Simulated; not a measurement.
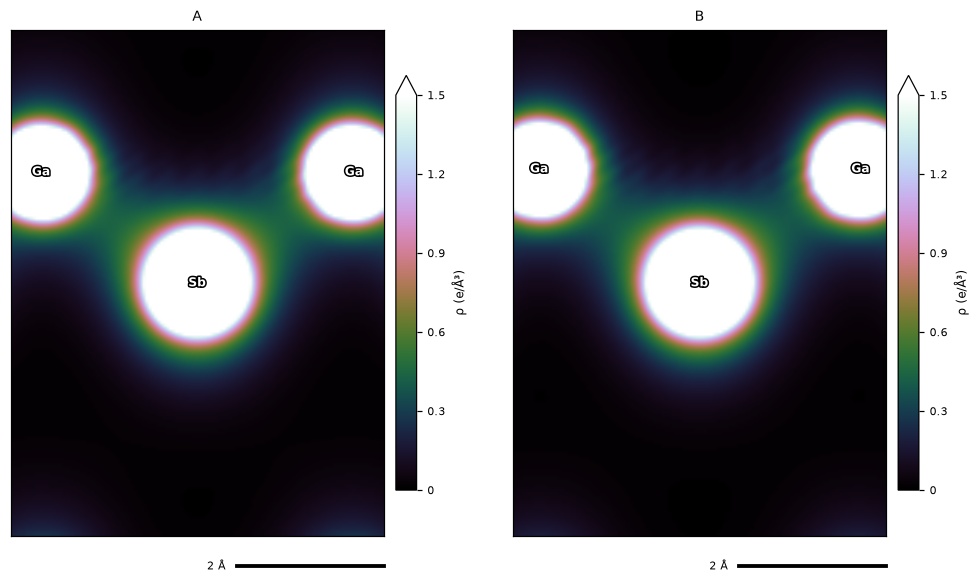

GaSb. The valence pseudo-density of two cells that differ in size, on the (11̄0) plane of each (indices in the axes of the calculation cell), at one length scale and on one colour scale: B has 29.8 Å³ an atom and A 27.5.

Level of theory: Kohn-Sham DFT of a periodic cell, r2SCAN0, built-in PAW.

The density is the valence pseudo-density of a PAW calculation; it isn't the true density close to the nuclei.

> What does the compression do to the bonding and the properties?

From the larger cell to the smaller, the shortest Ga–Sb contact goes from 2.68 to 2.61 Å, and the density at its midpoint from 0.42 to 0.46 e/Å³; the pressure goes from −2.5 to 2.1 GPa; the Kohn–Sham gap goes from 1.4 eV to 2.0 eV.

Time and hardware: of two timed runs behind this (r2SCAN0 single point; inputs of 2 atoms), the shorter needed 15 s of wall time and the longer 16 s, on 2 threads of AMD EPYC 7B13 (Zen 3). The hosts were shared with other jobs. The program was a development build.
